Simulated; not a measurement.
Consider Al$_{4}$CrNi$_{15}$.

Space group P4/mmm; spin-polarised. Net moment 1.6 μB in the 20-atom cell of the calculation; other magnetic orders weren't tried. r2SCAN tends to overestimate the moments of metals. The cell comes from a database of computed structures, not from a measurement.

```
Al Cr Ni
1.0
     3.51981    0.00000    0.00000
     0.00000    3.51981    0.00000
     0.00000    0.00000   17.63575
Al Cr Ni
4 1 15
Direct
  0.00000 0.00000 0.20073
  0.00000 0.00000 0.39995
  0.00000 0.00000 0.60005
  0.00000 0.00000 0.79927
  0.00000 0.00000 0.00000
  0.50000 0.50000 0.00000
  0.50000 0.50000 0.19932
  0.50000 0.50000 0.39934
  0.50000 0.50000 0.60066
  0.50000 0.50000 0.80068
  0.50000 0.00000 0.09914
  0.50000 0.00000 0.29957
  0.50000 0.00000 0.50000
  0.50000 0.00000 0.70043
  0.50000 0.00000 0.90086
  0.00000 0.50000 0.09914
  0.00000 0.50000 0.29957
  0.00000 0.50000 0.50000
  0.00000 0.50000 0.70043
  0.00000 0.50000 0.90086
```

The calculation used DFT r2SCAN, scalar-relativistic, plane waves, PAW.

### What makes up the frontier states of this crystal?

The calculation finds no gap at the Fermi level. The states at the Fermi level: Ni 3d (80 %) and Cr 3d (10 %) by Löwdin projection on a minimal orbital set; in space Ni about 90 %, Cr about 10 % and Al little.

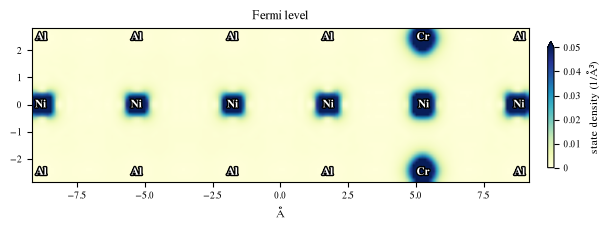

Computed densities of these states (window −0.25 to +0.25 eV about the Fermi level) on the (110) plane of the conventional cell.

In a PAW calculation such maps are meaningful between the atoms, not at the nuclei.

Cost of the run: 4.7 min on 4 threads of Arm Neoverse N1 (shared host), peak memory 3.5 GiB.
